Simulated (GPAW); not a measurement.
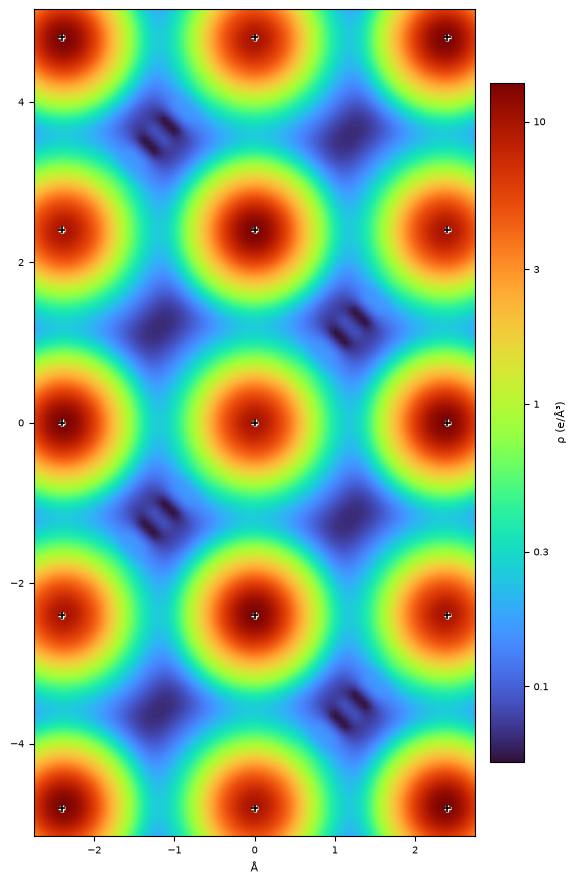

The valence pseudo-density on a plane through atoms (crosses mark nuclei in the plane).

Computed with Kohn-Sham DFT of a periodic cell, PBE, GPAW PAW data sets (gpaw-data 1.2.1) in GPAW.

Candidates:
A. W, a = 3.16 Å, b = 3.16 Å, c = 3.16 Å, α = 90.00°, β = 90.00°, γ = 90.00°. Space group Im-3m; computed pressure about 6 GPa in this cell.
B. Al, a = 4.05 Å, b = 4.05 Å, c = 4.05 Å, α = 90.00°, β = 90.00°, γ = 90.00°. Space group Fm-3m.
C. CaO, a = 4.81 Å, b = 4.81 Å, c = 4.81 Å, α = 90.00°, β = 90.00°, γ = 90.00°. Space group Fm-3m; a cell that goes back to a database of computed crystals (as listed there, or changed since), not necessarily the ambient phase; computed pressure about 2 GPa in this cell.

Which candidate gave the map?

Answer. Candidate C: CaO on the (100) plane of the conventional cell, which holds Ca and O. Ca–O (2.40 Å): ρ is about 0.25 e/Å³ halfway.

Timing: 3 timed runs behind this (PBE single point) took 6.5 to 23 s of wall time each, on one thread of Arm Neoverse V1. The hosts were shared with other jobs.
